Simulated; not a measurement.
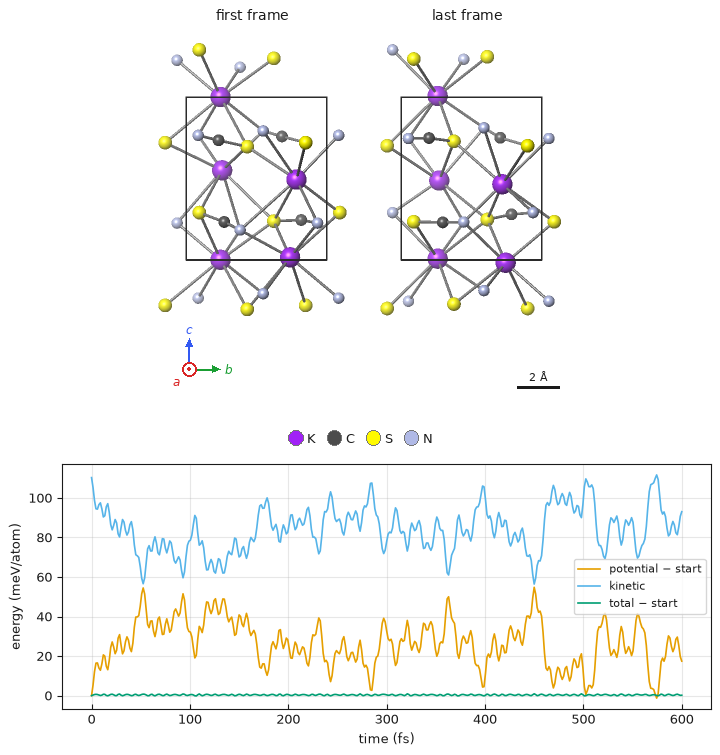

Molecular dynamics of a 16-atom cell of KCSN, 600 fs long. It starts from the last geometry of an earlier run, with fresh velocities. The picture is a ball-and-stick view of the simulation cell, seen along the a axis. Bonds to atoms that aren't drawn are left out.

The calculation used an electronic-structure code, DFT PBE, scalar-relativistic, plane waves, PAW. Run with plane-wave cutoff 420 eV; k-point mesh 1 × 1 × 1; Fermi-Dirac smearing 0.05 eV; low-accuracy preset; constant energy (NVE); velocities drawn for 910 K; time step 1.5 fs.

How well is the energy conserved, and can the run be trusted?

Answer. The total energy stays between −0.17 and 0.91 meV per atom of its start. A straight-line fit has a slope that amounts to −0.018 meV per atom over 600 fs (under 0.1 % of the mean kinetic energy), and the ripple about it is 2.3 % of the kinetic energy's fluctuation. With a drift under 2 % and a ripple under 7 %, the integration is accurate. Over the second half the temperature averages 711 K (spread ±92 K). The potential energy in the second half lies on average 24.4 meV per atom above the first frame.

Limits of the set-up: the program's low-accuracy preset was used.

The run took 12 min on 1 thread of Arm Neoverse V1, on a shared host, peak memory 0.44 GiB.
